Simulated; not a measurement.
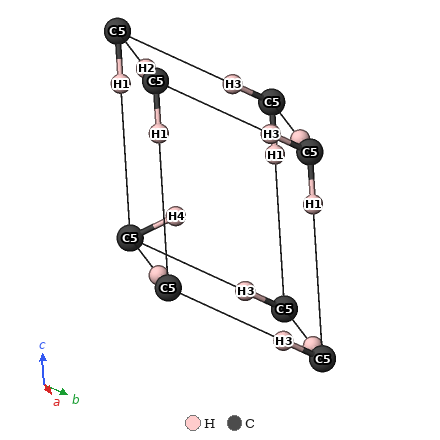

The system is H4C (I-43m, No. 217; 5 atoms in the cell); the picture shows the reference structure. The cell is strained homogeneously, by one strain along x and y and another along z, with fractional coordinates fixed (x, y and z along the cube axes). Coordinates scanned: (1) strain along x and y; (2) strain along z. Grid: 5 × 5 points. Points are written as (first, second). All energies are given in meV/atom relative to the lowest grid point. The reference cell is the one listed in the database, not relaxed at this level. Method: DFT PBE+D3(BJ), scalar-relativistic, plane waves, PAW. Settings: cutoff 420 eV, k-mesh 6×6×6, gaussian smearing 0.05 eV, no spin polarisation.

Its coordinates:

```
CELL_PARAMETERS angstrom
-2.47892 2.47892 2.47892
2.47892 -2.47892 2.47892
2.47892 2.47892 -2.47892
ATOMIC_POSITIONS crystal
H 0.00000 0.00000 0.74631
H 0.74631 0.00000 0.00000
H 0.00000 0.74631 0.00000
H 0.25369 0.25369 0.25369
C 0.00000 0.00000 0.00000
```

Range: strain along x and y from −3.0 to 3.0 %; strain along z from −3.0 to 3.0 %.

**Predict the map.**

The lowest grid point is at (0.0 %, 0.0 %). The bottom of the well lies between grid points, at about (0.4 %, 0.4 %), about 0.21 meV/atom lower on the interpolated surface. It is the only kind of minimum in the scanned range. The highest grid point, (−3.0 %, −3.0 %), lies 18.9 meV/atom above the lowest. Round the minimum the valley is strongly tilted: raising strain along x and y shifts the best value of strain along z downwards (coupling k₁₂/√(k₁₁k₂₂) about 0.6). The gap on the k-mesh is 7.7 eV at the lowest point and runs from 7.3 to 8.0 eV over the map.

| strain along z ↓, strain along x and y → | −3.0 | −1.5 | 0.0 | 1.5 | 3.0 |
| --- | --- | --- | --- | --- | --- |
| 3.0 | 5.9 | 1.8 | 1.2 | 4.1 | 10.2 |
| 1.5 | 7.2 | 1.8 | 0.0 | 1.8 | 6.9 |
| 0.0 | 9.8 | 3.0 | 0.0 | 0.6 | 4.7 |
| −1.5 | 13.6 | 5.5 | 1.2 | 0.6 | 3.6 |
| −3.0 | 18.9 | 9.2 | 3.5 | 1.7 | 3.6 |

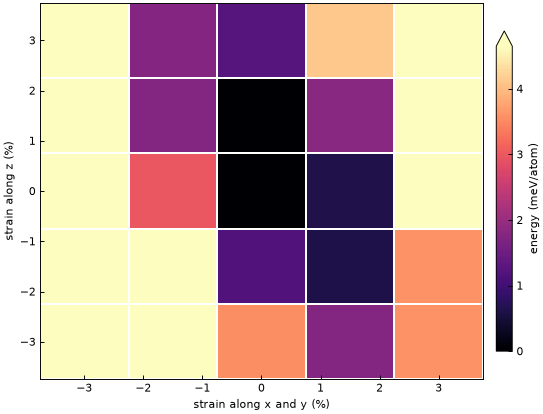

In the figure: one coloured cell a grid point, one colour for all values above the top of the scale.
